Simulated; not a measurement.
A periodic structure is given below.

```
W Se
1.0
     3.27933    0.00000    0.00000
    -1.63967    2.83998    0.00000
     0.00000    0.00000   12.60331
W Se
2 4
Direct
  0.66667 0.33333 0.24991
  0.33333 0.66667 0.75009
  0.33333 0.66667 0.38216
  0.66667 0.33333 0.88235
  0.33333 0.66667 0.11765
  0.66667 0.33333 0.61784
```

**Summarise the structure in words.**

The structure is one of WSe$_{2}$. Within 0.01 Å the space group is P6_3/mmc (No. 194), primitive hexagonal: 2H molybdenite (MoS₂) type. One cell contains 2 W, 4 Se, 6 atoms in all. The polyhedra are WSe6 trigonal prisms; they share edges. W sits among six Se in a trigonal prismatic arrangement at 2.52 Å. Each Se atom is coordinated by three W in a trigonal pyramidal arrangement at 2.52 Å. Some metal-metal contacts may not be counted. The contacts within bonding distance build WSe2 layers parallel to (001).

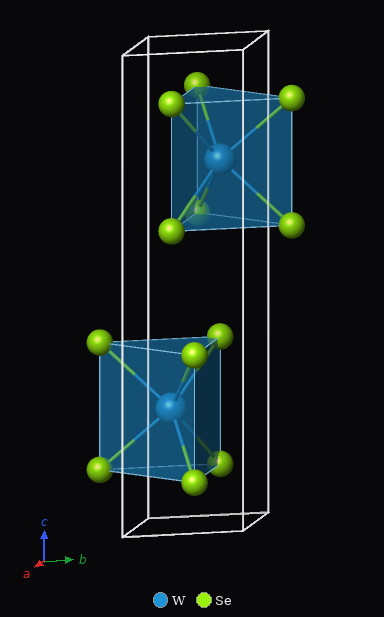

Crystal structure, polyhedral style, seen slightly off an axis. The lines enclose the unit cell; boundary atoms appear with their images. Some atoms of the next cells are drawn as well. Colours: tungsten blue, selenium green.

The structure comes from a structure listed in the Materials Project. Later steps of the study changed the cell or its atoms. The atoms were relaxed in a fixed cell with DFT PBEsol+D3(BJ), scalar-relativistic, plane waves, PAW.

Cost: a run of the PBEsol+D3(BJ) relaxation behind this (6 atoms in its input) took 51 s on one thread of Intel Xeon 6975P-C (Granite Rapids), with a peak memory of 0.67 GiB. The command was `dft run input.yaml --threads 1 --pin off --max-ram 2560MiB --backend cpu --events-out ev --progress --plain --runs-dir out`. The host was shared, and the program was a development build.
